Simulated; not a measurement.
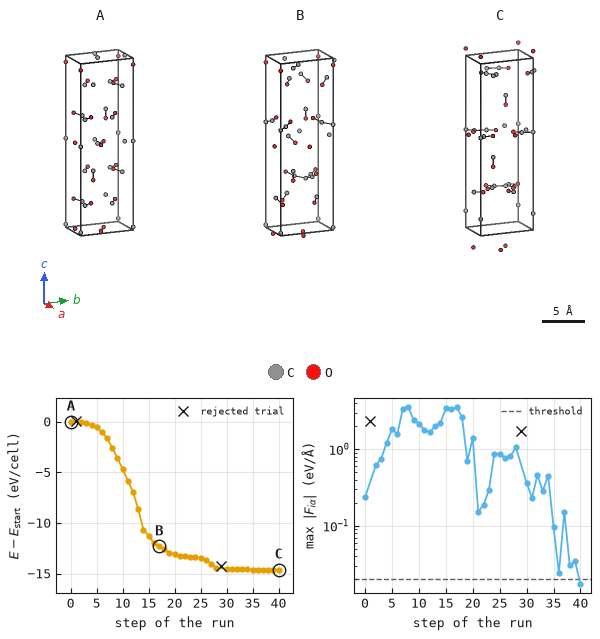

Frames of a relaxation of a defect cell of composition C$_{8}$O$_{7}$ (cell charge +2), marked on the history of the run. A ball-and-stick model of the conventional cell (3 times the calculation's cell), seen slightly off an axis. Lengths and directions refer to the drawn axes.

Case: O vacancy, atoms relaxed.

The calculation used an electronic-structure code, DFT PBEsol, scalar-relativistic, plane waves, PAW.

The input:
```yaml
crystal:
  lattice:
    - [-5.952644076, 5.952644076, 0.0]
    - [0.0, 5.952644076, -5.952644076]
    - [-5.952644076, 0.0, -5.952644076]
  atoms:
    - { symbol: C, position: [0.9823243376, 0.9823243376, 0.0530269871] }
    - { symbol: C, position: [0.4823243376, 0.4823243376, 0.553026987] }
    - { symbol: C, position: [0.4823243376, 0.553026987, 0.9823243376] }
    - { symbol: C, position: [0.9823243376, 0.053026987, 0.4823243376] }
    - { symbol: C, position: [0.5530269871, 0.9823243377, 0.9823243376] }
    - { symbol: C, position: [0.053026987, 0.4823243376, 0.4823243376] }
    - { symbol: C, position: [0.9823243377, 0.4823243376, 0.9823243376] }
    - { symbol: C, position: [0.4823243376, 0.9823243376, 0.4823243376] }
    - { symbol: O, position: [0.0372558883, 0.0372558883, 0.8882323351] }
    - { symbol: O, position: [0.0372558883, 0.8882323351, 0.5372558883] }
    - { symbol: O, position: [0.5372558883, 0.3882323351, 0.0372558883] }
    - { symbol: O, position: [0.8882323351, 0.5372558883, 0.5372558883] }
    - { symbol: O, position: [0.3882323351, 0.0372558883, 0.0372558883] }
    - { symbol: O, position: [0.5372558883, 0.0372558883, 0.5372558883] }
    - { symbol: O, position: [0.0372558883, 0.5372558883, 0.0372558883] }
total_charge: 2
basis:
  ecutwfc: 420
kpoints:
  mp_grid: { grid: [4, 4, 4] }
hamiltonian:
  xc: pbesol
scf:
  occupations: { method: gaussian, width: 0.05 }
output:
  forces: true
  stress: true
  eigenvalues: true
relax:
  adjacent_minimum: "off"
  f_tol: 0.02
  max_steps: 50
```

Command:
```bash
dft run input.yaml --threads 4 --pin off --max-ram 9216MiB --backend cpu --events-out ev --progress --plain --runs-dir out
```

Question: What happens along the run?

Answer: The largest moves, 2.27 Å, are those of O11, O13 and O15. O13 goes along [0 1 −3]. Largest moves by element: O 2.27 Å, C 2.24 Å. The cell doesn't change. Near-neighbour distances that change, for instance: C2–C3 3.945 → 1.413 Å, C3–C8 3.945 → 1.556 Å, C3–O11 1.133 → 1.209 Å, C4–O10 1.133 → 1.122 Å. New near contacts form: C2–C3 (3.95 → 1.41 Å), C2–C5 (3.95 → 1.41 Å), C2–C7 (3.95 → 1.41 Å), C3–C8 (3.95 → 1.56 Å). The energy falls by 14.611 eV per cell of the calculation in 38 accepted moves (40 points after the start). Largest force component: 0.24 eV/Å at the start, 0.017 eV/Å at the end. The line search rejected the trial steps at points 1, 29 of the run, counted from 0. From step 0 to 17: C2 moves most (1.98 Å), energy −12.317 eV per cell of the calculation. From step 17 to 40: O atoms move most (1.73 Å), energy −2.293 eV per cell of the calculation.

| step | E − E(0), meV/atom | largest force component, eV/Å | note |
| --- | --- | --- | --- |
| 0 | 0.00 | 0.2364 |  |
| 1 | 1.07 | 2.3585 | rejected |
| 2 | -5.06 | 0.6140 |  |
| 3 | -11.39 | 0.7548 |  |
| 4 | -21.77 | 1.2043 |  |
| 5 | -38.20 | 1.8094 |  |
| 6 | -68.80 | 1.5771 |  |
| 7 | -108.89 | 3.3303 |  |
| 8 | -172.22 | 3.5874 |  |
| 9 | -241.42 | 2.4013 |  |
| 10 | -313.04 | 2.1374 |  |
| 12 | -464.01 | 1.6641 |  |
| 13 | -576.21 | 1.9957 |  |
| 15 | -750.12 | 3.4020 |  |
| 16 | -800.39 | 3.3351 |  |
| 18 | -841.34 | 2.6345 |  |
| 19 | -863.55 | 0.6979 |  |
| 21 | -881.59 | 0.1523 |  |
| 23 | -888.73 | 0.2943 |  |
| 24 | -892.64 | 0.8744 |  |
| 26 | -908.92 | 0.7748 |  |
| 27 | -933.92 | 0.8117 |  |
| 29 | -951.66 | 1.7335 | rejected |
| 31 | -969.14 | 0.2312 |  |
| 32 | -971.02 | 0.4592 |  |
| 34 | -973.06 | 0.4516 |  |
| 35 | -973.61 | 0.0961 |  |
| 37 | -974.00 | 0.1535 |  |
| 38 | -974.03 | 0.0306 |  |
| 40 | -974.04 | 0.0172 |  |

Limits of the set-up: the periodic images lie only 8.4 Å apart, so the values are limited by the cell's size; the cell is charged, on a uniform background, and energies carry no finite-size correction.

Time and hardware: the PBEsol relaxation behind this (15 atoms in its input) took 5.8 min on 4 threads of Arm Neoverse V1, with a peak memory of 0.91 GiB. The host was shared, and the program was a development build.
